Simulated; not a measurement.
The coordinates of a crystal:

```
CELL_PARAMETERS angstrom
4.15328 0.00000 0.00000
0.00000 4.15328 0.00000
0.00000 0.00000 5.92230
ATOMIC_POSITIONS crystal
In 0.50000 0.50000 0.50000
Ga 0.00000 0.00000 0.00000
As 0.00000 0.50000 0.76989
As 0.50000 0.00000 0.23011
```

> Interpret the file: composition, symmetry and coordination.

Chemical formula InGaAs$_{2}$. It belongs to space group P-4m2 (No. 115) and has a primitive tetragonal lattice. The cell comprises 1 formula unit: 1 In, 1 Ga, 2 As. Each In atom has four As in a tetrahedral arrangement at 2.62 Å around it. Each Ga atom is coordinated by four As in a tetrahedral arrangement at 2.48 Å. Each As atom has two In and two Ga in a tetrahedral arrangement (2.62 Å to In, 2.48 Å to Ga) around it. The bonds build a three-dimensional framework.

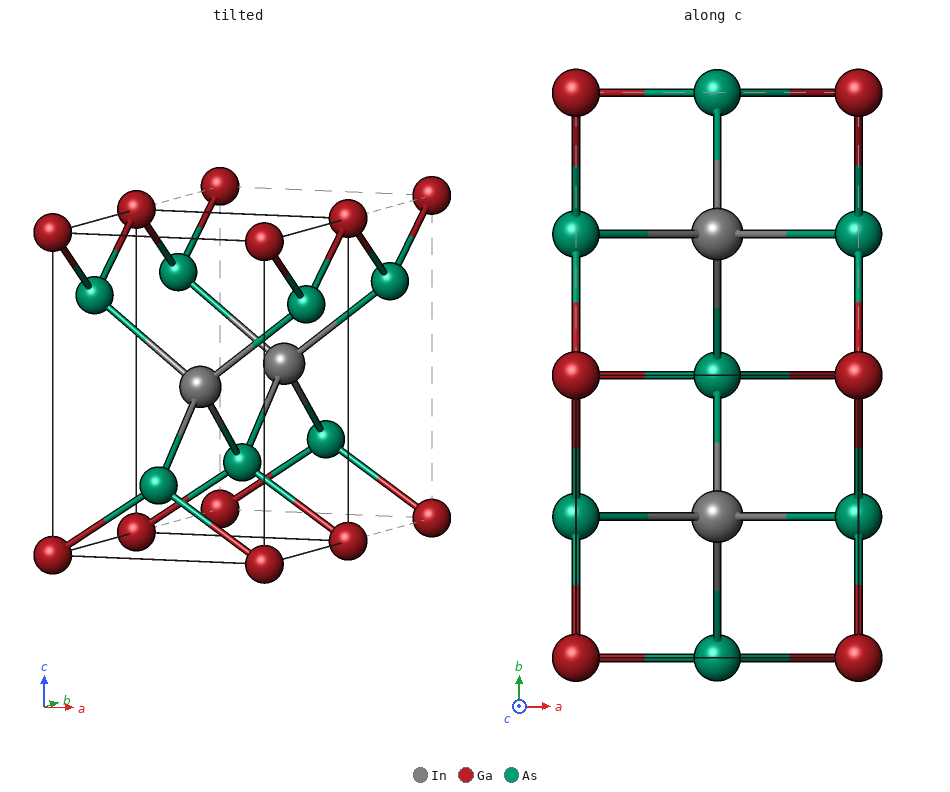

We look at a ball-and-stick model of the crystal slightly off an axis and along the c axis. Solid lines give the conventional unit cell, repeated here 1×2×1 times. Colours: indium grey, gallium red, arsenic teal.

It goes back to a structure listed in the Materials Project. Earlier steps of the study, as a rule a relaxation of our own, may have changed the cell and positions, so they can lie some per cent off the listed ones. It was run through an electronic-structure code as a DFT input.

A run of the r2SCAN single point behind this (4 atoms in its input) took 98 s of wall time on one thread of Intel Xeon at 2.5 GHz (Skylake/Cascade Lake), with a peak memory of 0.64 GiB. Command: `dft run input.yaml --threads 1 --pin off --max-ram 2560MiB --backend cpu --events-out ev --progress --plain --runs-dir out`. The host was shared, so the time is rough. The program was a development build.
